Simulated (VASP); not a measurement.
ZnGa₂O₄: geometry relaxation (part 3 of 3)

The same run, continued: ZnGa₂O₄ (14 atoms in the cell); Kohn-Sham DFT of a periodic cell, PBE, VASP PAW PBE potentials, recommended, no spin polarisation (VASP 6.6.1); cutoff 600 eV, 6×6×6 k-mesh, Gaussian smearing of 0.03 eV. The structure derives from a Materials Project entry.

Geometry of the input (Å; fractional positions):
```
-0.0000  4.2309  4.2309
4.2309  -0.0000  4.2309
4.2309  4.2309  0.0000
Zn 0.5000  0.5000  0.5000
Zn 0.7500  0.7500  0.7500
Ga 0.1250  0.1250  0.6250
Ga 0.1250  0.6250  0.1250
Ga 0.6250  0.1250  0.1250
Ga 0.1250  0.1250  0.1250
O  0.8866  0.3401  0.8866
O  0.3634  0.3634  0.9099
O  0.3634  0.3634  0.3634
O  0.9099  0.3634  0.3634
O  0.8866  0.8866  0.8866
O  0.3401  0.8866  0.8866
O  0.3634  0.9099  0.3634
O  0.8866  0.8866  0.3401
```

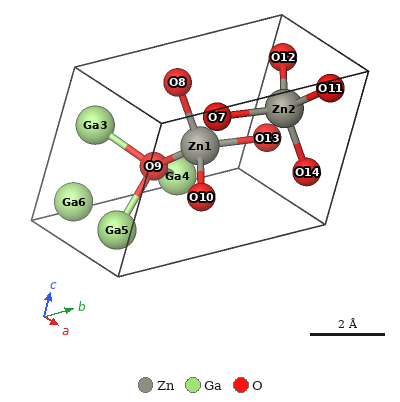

Figure 1. The geometry at step 1 of the log (ball-and-stick view of the cell of the calculation, seen slightly off an axis; atoms are numbered from 1 in the order of the input).

Parts of OUTCAR, continued:
```
 k-point     4 :       0.5000    0.0000    0.0000
  band No.  band energies     occupation
      1     -15.2644      2.00000
      2     -14.7355      2.00000
      3     -14.1246      2.00000
      4     -14.1246      2.00000
      5     -14.1119      2.00000
      6     -14.0434      2.00000
      7     -13.9442      2.00000
      8     -13.9442      2.00000
      9      -9.7317      2.00000
     10      -9.7317      2.00000
     11      -9.7200      2.00000
     12      -9.6440      2.00000
     13      -9.6099      2.00000
     14      -9.5739      2.00000
     15      -9.5739      2.00000
     16      -9.5541      2.00000
     17      -9.5417      2.00000
     18      -9.5417      2.00000
     19      -9.5099      2.00000
     20      -9.5099      2.00000
     21      -9.4660      2.00000
     22      -9.4660      2.00000
     23      -9.3781      2.00000
     24      -9.3685      2.00000
     25      -9.3685      2.00000
     26      -9.1641      2.00000
     27      -9.1641      2.00000
     28      -8.8638      2.00000
     29      -2.9436      2.00000
     30      -2.9436      2.00000
     31      -2.8830      2.00000
     32      -2.8160      2.00000
     33      -2.0227      2.00000
     34      -1.8431      2.00000
     35      -1.8431      2.00000
     36      -1.7041      2.00000
     37      -1.3872      2.00000
     38      -1.3872      2.00000
     39      -1.3430      2.00000
     40      -1.3430      2.00000
     41      -1.0486      2.00000
     42      -1.0486      2.00000
     43      -1.0419      2.00000
     44      -1.0419      2.00000
     45      -0.6253      2.00000
     46       0.0464      2.00000
     47       0.4032      2.00000
     48       0.4565      2.00000
     49       0.4565      2.00000
     50       0.7446      2.00000
     51       0.7446      2.00000
     52       1.0216      2.00000
     53       1.0911      2.00000
     54       1.6758      2.00000
     55       1.6758      2.00000
     56       1.8888      2.00000
     57       1.8888      2.00000
     58       2.1704      2.00000
     59       2.4677      2.00000
     60       2.4677      2.00000
     61       2.6682      2.00000
     62       2.6682      2.00000
     63       7.7813      0.00000
     64       8.0574      0.00000
     65       9.6710      0.00000
     66       9.9333      0.00000
     67       9.9333      0.00000
     68      10.0545      0.00000
     69      11.1002      0.00000
     70      11.1002      0.00000
     71      12.3885      0.00000
     72      13.1205      0.00000
     73      13.3228      0.00000
     74      13.3271      0.00000

 k-point     5 :       0.1667    0.1667    0.0000
  band No.  band energies     occupation
      1     -15.5649      2.00000
      2     -14.3824      2.00000
      3     -14.1450      2.00000
      4     -14.1312      2.00000
      5     -14.1312      2.00000
      6     -13.9596      2.00000
      7     -13.9314      2.00000
      8     -13.9314      2.00000
      9      -9.7972      2.00000
     10      -9.7739      2.00000
     11      -9.7578      2.00000
     12      -9.6411      2.00000
     13      -9.6340      2.00000
     14      -9.6215      2.00000
     15      -9.6215      2.00000
     16      -9.6111      2.00000
     17      -9.6111      2.00000
     18      -9.5366      2.00000
     19      -9.5192      2.00000
     20      -9.4833      2.00000
     21      -9.4624      2.00000
     22      -9.4624      2.00000
     23      -9.4034      2.00000
     24      -9.3832      2.00000
     25      -9.3832      2.00000
     26      -8.9395      2.00000
     27      -8.8831      2.00000
     28      -8.8831      2.00000
     29      -3.0785      2.00000
     30      -3.0463      2.00000
     31      -3.0463      2.00000
     32      -3.0397      2.00000
     33      -2.7180      2.00000
     34      -2.3130      2.00000
     35      -2.2002      2.00000
     36      -1.5514      2.00000
     37      -1.5514      2.00000
     38      -1.5332      2.00000
     39      -1.3966      2.00000
     40      -1.3966      2.00000
     41      -1.2874      2.00000
     42      -1.1854      2.00000
     43      -1.1733      2.00000
     44      -0.4518      2.00000
     45      -0.4199      2.00000
     46       0.3134      2.00000
     47       0.4328      2.00000
     48       0.4328      2.00000
     49       0.6327      2.00000
     50       0.8966      2.00000
     51       0.8966      2.00000
     52       1.8674      2.00000
     53       2.0594      2.00000
     54       2.1471      2.00000
     55       2.1607      2.00000
     56       2.1607      2.00000
     57       2.4670      2.00000
     58       2.4670      2.00000
     59       2.4722      2.00000
     60       2.4836      2.00000
     61       2.4950      2.00000
     62       2.4950      2.00000
     63       5.8401      0.00000
     64       8.7563      0.00000
     65       8.9937      0.00000
     66       8.9937      0.00000
     67       9.2691      0.00000
     68      10.0972      0.00000
     69      10.3755      0.00000
     70      10.3755      0.00000
     71      11.3417      0.00000
     72      12.8392      0.00000
     73      12.8954      0.00000
     74      12.8954      0.00000

 [... the levels of 10 k-points are left out ...]

 k-point    16 :      -0.3333    0.5000    0.1667
  band No.  band energies     occupation
      1     -14.9534      2.00000
      2     -14.9534      2.00000
      3     -14.2327      2.00000
      4     -14.2327      2.00000
      5     -14.0234      2.00000
      6     -14.0234      2.00000
      7     -13.9660      2.00000
      8     -13.9660      2.00000
      9      -9.6701      2.00000
     10      -9.6701      2.00000
     11      -9.6573      2.00000
     12      -9.6573      2.00000
     13      -9.6279      2.00000
     14      -9.6279      2.00000
     15      -9.5556      2.00000
     16      -9.5556      2.00000
     17      -9.5246      2.00000
     18      -9.5246      2.00000
     19      -9.5132      2.00000
     20      -9.5132      2.00000
     21      -9.4777      2.00000
     22      -9.4777      2.00000
     23      -9.4252      2.00000
     24      -9.4252      2.00000
     25      -9.2608      2.00000
     26      -9.2608      2.00000
     27      -9.0462      2.00000
     28      -9.0462      2.00000
     29      -2.8153      2.00000
     30      -2.8153      2.00000
     31      -2.7244      2.00000
     32      -2.7244      2.00000
     33      -1.9413      2.00000
     34      -1.9413      2.00000
     35      -1.5667      2.00000
     36      -1.5667      2.00000
     37      -1.5219      2.00000
     38      -1.5219      2.00000
     39      -1.2188      2.00000
     40      -1.2188      2.00000
     41      -0.7560      2.00000
     42      -0.7560      2.00000
     43      -0.6355      2.00000
     44      -0.6355      2.00000
     45      -0.3234      2.00000
     46      -0.3234      2.00000
     47      -0.1303      2.00000
     48      -0.1303      2.00000
     49       0.0885      2.00000
     50       0.0885      2.00000
     51       1.0091      2.00000
     52       1.0091      2.00000
     53       1.3543      2.00000
     54       1.3543      2.00000
     55       1.5045      2.00000
     56       1.5045      2.00000
     57       1.9787      2.00000
     58       1.9787      2.00000
     59       2.1726      2.00000
     60       2.1726      2.00000
     61       2.5333      2.00000
     62       2.5333      2.00000
     63       8.8040      0.00000
     64       8.8040      0.00000
     65       9.4966      0.00000
     66       9.4966      0.00000
     67      10.4327      0.00000
     68      10.4327      0.00000
     69      11.7059      0.00000
     70      11.7059      0.00000
     71      12.6289      0.00000
     72      12.6289      0.00000
     73      13.5694      0.00000
     74      13.5694      0.00000

------------------------ aborting loop because EDIFF is reached ----------------------------------------

  FORCE on cell =-STRESS in cart. coord.  units (eV):
  Direction    XX          YY          ZZ          XY          YZ          ZX
  --------------------------------------------------------------------------------------
  -------------------------------------------------------------------------------------
  Total       -0.0014601     -0.0014601     -0.0014601      0.0000000      0.0000000     -0.0000000
  in kB       -0.0154544     -0.0154544     -0.0154544      0.0000000      0.0000000     -0.0000000
  external PRESSURE =      -0.0154544 kB  Pullay stress =       0.0000000 kB

 VOLUME and BASIS-vectors are now :
 -----------------------------------------------------------------------------
  energy-cutoff  :      600.00
  volume of cell :      151.37
      direct lattice vectors                 reciprocal lattice vectors
     0.000000000  4.229960416  4.229960416    -0.118204416  0.118204416  0.118204416
     4.229960416 -0.000000000  4.229960416     0.118204416 -0.118204416  0.118204416
     4.229960416  4.229960416  0.000000000     0.118204416  0.118204416 -0.118204416

 POSITION                                       TOTAL-FORCE (eV/Angst)
 -----------------------------------------------------------------------------------
      4.22996      4.22996      4.22996         0.000000     -0.000000      0.000000
      6.34494      6.34494      6.34494         0.000000     -0.000000      0.000000
      3.17247      3.17247      1.05749         0.000000     -0.000000      0.000000
      3.17247      1.05749      3.17247         0.000000     -0.000000      0.000000
      1.05749      3.17247      3.17247         0.000000     -0.000000      0.000000
      1.05749      1.05749      1.05749         0.000000     -0.000000      0.000000
      5.18925      7.50063      5.18925         0.002528     -0.002528      0.002528
      5.38565      5.38565      3.07427        -0.002528     -0.002528      0.002528
      3.07427      3.07427      3.07427         0.002528      0.002528      0.002528
      3.07427      5.38565      5.38565         0.002528     -0.002528     -0.002528
      7.50063      7.50063      7.50063        -0.002528     -0.002528     -0.002528
      7.50063      5.18925      5.18925        -0.002528      0.002528      0.002528
      5.38565      3.07427      5.38565        -0.002528      0.002528     -0.002528
      5.18925      5.18925      7.50063         0.002528      0.002528     -0.002528
 -----------------------------------------------------------------------------------
    total drift:                                0.000000      0.000000      0.000000

  FREE ENERGIE OF THE ION-ELECTRON SYSTEM (eV)
  ---------------------------------------------------
  free  energy   TOTEN  =       -78.1971176759 eV

  energy  without entropy=      -78.1971176759  energy(sigma->0) =      -78.19711768

 reached required accuracy - stopping structural energy minimisation
```

CONTCAR:
```
ZnGa2O4
   1.00000000000000
     0.0000000000000000    4.2299604158467297    4.2299604158467297
     4.2299604158467297   -0.0000000000000000    4.2299604158467297
     4.2299604158467297    4.2299604158467297    0.0000000000000000
  Zn              Ga              O
     2     4     8
Direct
     0.5000000000000000    0.5000000000000000    0.5000000000000000
     0.7500000000000000    0.7500000000000000    0.7500000000000000
     0.1250000000000000    0.1250000000000000    0.6250000000000000
     0.1250000000000000    0.6250000000000000    0.1250000000000000
     0.6250000000000000    0.1250000000000000    0.1250000000000000
     0.1250000000000000    0.1250000000000000    0.1250000000000000
     0.8866072887648773    0.3401781337053754    0.8866072887648773
     0.3633927112351228    0.3633927112351228    0.9098218662946246
     0.3633927112351228    0.3633927112351228    0.3633927112351228
     0.9098218662946246    0.3633927112351228    0.3633927112351228
     0.8866072887648773    0.8866072887648773    0.8866072887648773
     0.3401781337053754    0.8866072887648773    0.8866072887648773
     0.3633927112351228    0.9098218662946246    0.3633927112351228
     0.8866072887648773    0.8866072887648773    0.3401781337053754

  0.00000000E+00  0.00000000E+00  0.00000000E+00
  0.00000000E+00  0.00000000E+00  0.00000000E+00
  0.00000000E+00  0.00000000E+00  0.00000000E+00
  0.00000000E+00  0.00000000E+00  0.00000000E+00
  0.00000000E+00  0.00000000E+00  0.00000000E+00
  0.00000000E+00  0.00000000E+00  0.00000000E+00
  0.00000000E+00  0.00000000E+00  0.00000000E+00
  0.00000000E+00  0.00000000E+00  0.00000000E+00
  0.00000000E+00  0.00000000E+00  0.00000000E+00
  0.00000000E+00  0.00000000E+00  0.00000000E+00
  0.00000000E+00  0.00000000E+00  0.00000000E+00
  0.00000000E+00  0.00000000E+00  0.00000000E+00
  0.00000000E+00  0.00000000E+00  0.00000000E+00
  0.00000000E+00  0.00000000E+00  0.00000000E+00
```

Trajectory as extended XYZ (Å, eV, eV/Å), 3 frames, from step=0 to step=2:
```
14
Lattice="0.0000 4.2309 4.2309 4.2309 0.0000 4.2309 4.2309 4.2309 0.0000" Properties=species:S:1:pos:R:3:forces:R:3 step=0 energy=-78.19708
Zn    4.2309    4.2309    4.2309    0.0000   0.0000   0.0000
Zn    6.3464    6.3464    6.3464    0.0000   0.0000   0.0000
Ga    3.1732    3.1732    1.0577    0.0000   0.0000   0.0000
Ga    3.1732    1.0577    3.1732    0.0000   0.0000   0.0000
Ga    1.0577    3.1732    3.1732    0.0000   0.0000   0.0000
Ga    1.0577    1.0577    1.0577    0.0000   0.0000   0.0000
O     5.1903    7.5024    5.1903    0.0032  -0.0032   0.0032
O     5.3870    5.3870    3.0749   -0.0032  -0.0032   0.0032
O     3.0749    3.0749    3.0749    0.0032   0.0032   0.0032
O     3.0749    5.3870    5.3870    0.0032  -0.0032  -0.0032
O     7.5024    7.5024    7.5024   -0.0032  -0.0032  -0.0032
O     7.5024    5.1903    5.1903   -0.0032   0.0032   0.0032
O     5.3870    3.0749    5.3870   -0.0032   0.0032  -0.0032
O     5.1903    5.1903    7.5024    0.0032   0.0032  -0.0032
14
Lattice="0.0000 4.2294 4.2294 4.2294 -0.0000 4.2294 4.2294 4.2294 0.0000" Properties=species:S:1:pos:R:3:forces:R:3 step=1 energy=-78.19711
Zn    4.2294    4.2294    4.2294    0.0000   0.0000   0.0000
Zn    6.3441    6.3441    6.3441    0.0000   0.0000   0.0000
Ga    3.1720    3.1720    1.0573    0.0000   0.0000   0.0000
Ga    3.1720    1.0573    3.1720    0.0000   0.0000   0.0000
Ga    1.0573    3.1720    3.1720    0.0000   0.0000   0.0000
Ga    1.0573    1.0573    1.0573    0.0000   0.0000   0.0000
O     5.1886    7.4996    5.1886    0.0020  -0.0020   0.0020
O     5.3849    5.3849    3.0739   -0.0020  -0.0020   0.0020
O     3.0739    3.0739    3.0739    0.0020   0.0020   0.0020
O     3.0739    5.3849    5.3849    0.0020  -0.0020  -0.0020
O     7.4996    7.4996    7.4996   -0.0020  -0.0020  -0.0020
O     7.4996    5.1886    5.1886   -0.0020   0.0020   0.0020
O     5.3849    3.0739    5.3849   -0.0020   0.0020  -0.0020
O     5.1886    5.1886    7.4996    0.0020   0.0020  -0.0020
14
Lattice="0.0000 4.2300 4.2300 4.2300 -0.0000 4.2300 4.2300 4.2300 0.0000" Properties=species:S:1:pos:R:3:forces:R:3 step=2 energy=-78.19712
Zn    4.2300    4.2300    4.2300    0.0000   0.0000   0.0000
Zn    6.3449    6.3449    6.3449    0.0000   0.0000   0.0000
Ga    3.1725    3.1725    1.0575    0.0000   0.0000   0.0000
Ga    3.1725    1.0575    3.1725    0.0000   0.0000   0.0000
Ga    1.0575    3.1725    3.1725    0.0000   0.0000   0.0000
Ga    1.0575    1.0575    1.0575    0.0000   0.0000   0.0000
O     5.1893    7.5006    5.1893    0.0025  -0.0025   0.0025
O     5.3856    5.3856    3.0743   -0.0025  -0.0025   0.0025
O     3.0743    3.0743    3.0743    0.0025   0.0025   0.0025
O     3.0743    5.3856    5.3856    0.0025  -0.0025  -0.0025
O     7.5006    7.5006    7.5006   -0.0025  -0.0025  -0.0025
O     7.5006    5.1893    5.1893   -0.0025   0.0025   0.0025
O     5.3856    3.0743    5.3856   -0.0025   0.0025  -0.0025
O     5.1893    5.1893    7.5006    0.0025   0.0025  -0.0025
```

Results in brief:

- outcome: converged
- space group (tolerance 0.01 Å): Fd-3m (227)
- electrons treated: 124
- free energy: −78.1971 eV
- Fermi energy: 2.865 eV
- gap on the k-point mesh: 2.30 eV
- pressure: 0.00 GPa
- final volume: 151.37 Å³
- largest force (length of the vector) at the end: 0.004 eV/Å
- final cell: a = 5.982 Å, b = 5.982 Å, c = 5.982 Å, α = 60.00°, β = 60.00°, γ = 60.00°
- hardware: 4 threads of Intel Xeon (Emerald Rapids), 360 GiB of memory available, shared host
- wall time: 2.3 min (CPU time 9 min)
- peak memory: 0.44 GiB
